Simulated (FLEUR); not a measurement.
# Energy of AlIr along an even scaling of the cell

System: AlIr (Pm-3m, 2 atoms in the cell).
Method: Kohn-Sham DFT of a periodic cell, LDA, all-electron, no spin polarisation (FLEUR MaX-R8.1 (later development tree)).

The 5 runs differ only in the geometry, by an even scaling of the cell at fixed fractional positions. The structure derives from a Materials Project entry.

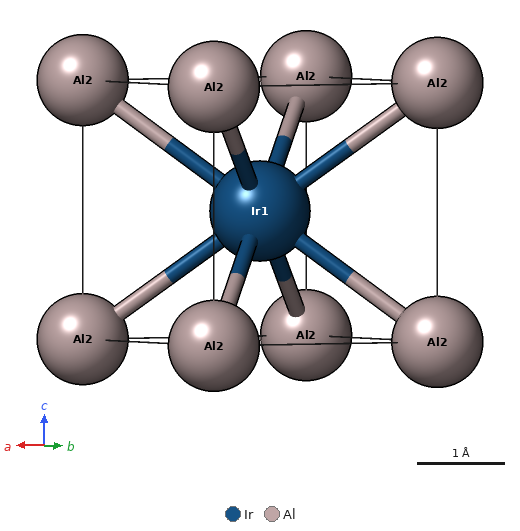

Figure 1. The structure of run 3 (ball-and-stick view of the cell of the calculation, seen at an oblique angle; atoms are numbered from 1 in the order of the input). An atom can appear more than once, as a periodic image.

### Input of run 3
```
<?xml version="1.0" encoding="UTF-8" standalone="no"?>
<fleurInput fleurInputVersion="0.39">
   <comment>
      AlIr                                                                                                
   </comment>
   <calculationSetup>
      <cutoffs Kmax="5.36" Gmax="16.6" GmaxXC="16.6" numbands="0"/>
      <scfLoop itmax="60" minDistance="0.00001" maxIterBroyd="15" imix="Anderson" alpha="0.05" precondParam="0.0" spinf="2.0" sdNocoIR="T"/>
      <coreElectrons ctail="T" frcor="F" kcrel="0" coretail_lmax="0"/>
      <xcFunctional name="vwn" relativisticCorrections="F"/>
      <magnetism jspins="1"/>
      <soc l_soc="F" theta="0.0" phi="0.0" spav="F"/>
      <expertModes spex="0" secvar="F"/>
      <geometryOptimization l_f="F" forcealpha="1.0" forcemix="BFGS" epsdisp="0.00001" epsforce="0.00001"/>
      <ldaU l_linMix="F" mixParam="0.05" spinf="1.0"/>
   </calculationSetup>
   <cell>
      <bzIntegration valenceElectrons="42.0" mode="hist" fermiSmearingEnergy="0.00183747">
         <kPointListSelection listName="default-1"/>
         <!-- k-points included here -->
         <xi:include xmlns:xi="http://www.w3.org/2001/XInclude" href="kpts.xml"> </xi:include>
      </bzIntegration>
      <!-- symmetry operations included here -->
      <xi:include xmlns:xi="http://www.w3.org/2001/XInclude" href="sym.xml"> </xi:include>
      <bulkLattice scale="1.0000000000">
         <bravaisMatrix>
            <row-1>    5.6588885315926341     0.0000000000000000     0.0000000000000000</row-1>
            <row-2>    0.0000000000000000     5.6588885315926341     0.0000000000000000</row-2>
            <row-3>    0.0000000000000000     0.0000000000000000     5.6588885315926341</row-3>
         </bravaisMatrix>
      </bulkLattice>
   </cell>
   <atomSpecies>
      <species name="Iridium (Ir)" element="Ir" atomicNumber="77">
         <mtSphere radius="2.52" gridPoints="877" logIncrement="0.015"/>
         <atomicCutoffs lmax="10" lnonsphr="10"/>
         <electronConfig flipSpins="F">
            <coreConfig>(1s1/2) (2s1/2) (2p1/2) (2p3/2) (3s1/2) (3p1/2) (3p3/2) (4s1/2) (3d3/2) (3d5/2) (4p1/2) (4p3/2) (4d3/2) (4d5/2)</coreConfig>
            <valenceConfig>(4f5/2) (4f7/2) (5s1/2) (5p1/2) (5p3/2) (6s1/2) (5d3/2) (5d5/2)</valenceConfig>
            <stateOccupation state="(5d3/2)" spinUp="1.400000" spinDown="1.400000"/>
            <stateOccupation state="(5d5/2)" spinUp="2.100000" spinDown="2.100000"/>
         </electronConfig>
         <energyParameters s="6" p="6" d="5" f="5"/>
         <lo type="SCLO" l="0" n="5" eDeriv="0"/>
         <lo type="SCLO" l="0" n="5" eDeriv="1"/>
         <lo type="SCLO" l="1" n="5" eDeriv="0"/>
         <lo type="SCLO" l="1" n="5" eDeriv="1"/>
         <lo type="SCLO" l="3" n="4" eDeriv="0"/>
         <lo type="SCLO" l="3" n="4" eDeriv="1"/>
         <lo type="SCLO" l="2" n="5" eDeriv="2"/>
      </species>
      <species name="Aluminum (Al)" element="Al" atomicNumber="13">
         <mtSphere radius="1.83" gridPoints="625" logIncrement="0.018"/>
         <atomicCutoffs lmax="8" lnonsphr="8"/>
         <electronConfig flipSpins="F">
            <coreConfig>(1s1/2)</coreConfig>
            <valenceConfig>(2s1/2) (2p1/2) (2p3/2) (3s1/2) (3p1/2) (3p3/2)</valenceConfig>
            <stateOccupation state="(3p1/2)" spinUp="0.166667" spinDown="0.166667"/>
            <stateOccupation state="(3p3/2)" spinUp="0.333333" spinDown="0.333333"/>
         </electronConfig>
         <energyParameters s="3" p="3" d="3" f="4"/>
         <lo type="SCLO" l="0" n="2" eDeriv="0"/>
         <lo type="SCLO" l="1" n="2" eDeriv="0"/>
         <lo type="SCLO" l="2" n="3" eDeriv="2"/>
         <lo type="SCLO" l="3" n="4" eDeriv="2"/>
      </species>
   </atomSpecies>
   <atomGroups>
      <atomGroup species="Iridium (Ir)">
         <relPos label="                   1">1.000/2.000 1.000/2.000 1.000/2.000</relPos>
         <force calculate="T" relaxXYZ="TTT"/>
      </atomGroup>
      <atomGroup species="Aluminum (Al)">
         <relPos label="                   2">.0000000000 .0000000000 .0000000000</relPos>
         <force calculate="T" relaxXYZ="TTT"/>
      </atomGroup>
   </atomGroups>
   <output dos="F" band="F" slice="F">
      <checks vchk="F" cdinf="F"/>
      <bandDOS minEnergy="-.5*Htr" maxEnergy="0.5*Htr" sigma="0.015" storeEVData="T"/>
      <vacuumDOS vacdos="F" integ="F" star="F" nstars="0" locx1="0.0" locy1="0.0" locx2="0.0" locy2="0.0" nstm="0" tworkf="0.0"/>
      <unfoldingBand unfoldBand="F" supercellX="1" supercellY="1" supercellZ="1"/>
      <plotting iplot="0" polar="F">
         <plot TwoD="T" vec1="  1.0  0.0  0.0" vec2="  0.0  1.0  0.0" vec3="  0.0  0.0  1.0" zero="  0.0  0.0  0.0" file="plot"/>
      </plotting>
      <chargeDensitySlicing numkpt="0" minEigenval="0.0" maxEigenval="0.0" nnne="0" pallst="F"/>
      <specialOutput eonly="F"/>
      <moessbauerParams electricFieldGradient="T" isomerShift="T" coreHyperfine="T" valenceHyperfine="T"/>
      <magneticCircularDichroism mcd="F" energyLo="-10.0" energyUp="0.0"/>
   </output>
  <!-- We include the file relax.xml here to enable relaxations (see documentation) -->
  <xi:include xmlns:xi="http://www.w3.org/2001/XInclude" href="relax.xml"> <xi:fallback/> </xi:include>
</fleurInput>
```

Command:
```bash
inpgen -f crystal.txt -profile fastHighL; fleur_MPI
```

Lattice vectors (Å) and fractional positions of run 3:
```
   2.994555    0.000000    0.000000
   0.000000    2.994555    0.000000
   0.000000    0.000000    2.994555
Ir  0.500000  0.500000  0.500000
Al  0.000000  0.000000  0.000000
```

Run 4 has the same physical settings and fractional positions; its lattice vectors (Å) are:
```
   3.033961    0.000000    0.000000
   0.000000    3.033961    0.000000
   0.000000    0.000000    3.033961
```

### Results, with one run withheld

| run | volume per atom (Å³) | free energy per atom, from the lowest run given (meV) |
| --- | --- | --- |
| 1 | 12.621 | 11.39 |
| 2 | 12.890 | 0.00 |
| 3 | 13.427 | 5.10 |
| 4 | 13.964 | ? |
| 5 | 14.232 | 68.39 |

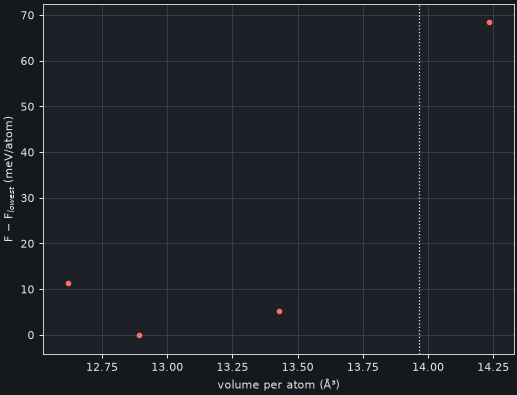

Figure 2. Free energy per atom of the runs given; the dotted line marks run 4.

Estimate the energy of run 4 from the others.

A quadratic polynomial in V^(−2/3) (the Birch–Murnaghan form), fitted to the 4 runs given, misses them by at most 0.09 meV per atom. With x = V^(−2/3) − 0.17842 Å⁻², it reads F = 0.098112 − 2512.4 x + 7.2157e+05 x² (meV per atom). At run 4 it gives 40.83 meV per atom, and the run itself gives 40.96. The fit has its minimum at 13.077 Å³ per atom, where V d²F/dV² gives 255 GPa: the bulk modulus at this level, since symmetry fixes the shape and the positions.

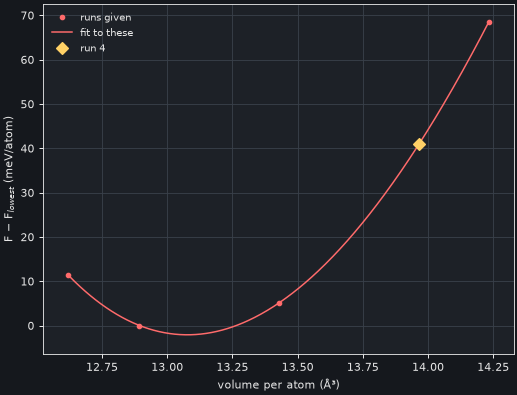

Figure 3. The fit and the withheld run.

### Output (run 4)
```
Welcome to FLEUR        (www.flapw.de)
      MaX-Release 8.1          (www.max-centre.eu)

 ========== k-point set info ==========
 Selected k-point list: default-1
 k-point list type: mesh
 9 x 9 x 9
 Number of k points: 35

 ------------Calculation Setup---------------------------
 Number of MPI-tasks      :            1
 Number of PE/node        :            1
 Number of OMP-threads    :            1
 Most efficient MPI parallelization for:
           1           5           7          35
 Additional eigenvalue parallelization possible
 Number of basis functions:          597
 Approximate size of matrices (H+S) per k-point:         0.005 GB
 --------------------------------------------------------

 Iteration:     1   Distance:      11.46669191 me/bohr^3

 Iteration:     2   Distance:      10.73854578 me/bohr^3

 Iteration:     3   Distance:       3.98845676 me/bohr^3

 Iteration:     4   Distance:       1.07658762 me/bohr^3

 Iteration:     5   Distance:       0.86061005 me/bohr^3

 Iteration:     6   Distance:       0.39471945 me/bohr^3

 Iteration:     7   Distance:       0.07489209 me/bohr^3

 Iteration:     8   Distance:       0.07198640 me/bohr^3

 Iteration:     9   Distance:       0.00891439 me/bohr^3

 Iteration:    10   Distance:       0.00186370 me/bohr^3

 Iteration:    11   Distance:       0.00147938 me/bohr^3

 Iteration:    12   Distance:       0.00011402 me/bohr^3

 Iteration:    13   Distance:       0.00009706 me/bohr^3

 Iteration:    14   Distance:       0.00000431 me/bohr^3

 ********************************************************************
 Run finished successfully
 Stop message:
   all done
 ********************************************************************
```

Notes: Spin–orbit coupling is left out, which matters for Ir.

Run times: 5 timed runs behind this (LDA equation of state; inputs of 2 atoms) took 51 to 62 s of wall time each (median 60 s), on one thread of Intel Xeon Platinum 8259CL (Skylake/Cascade Lake). The hosts were shared, so the times are rough.
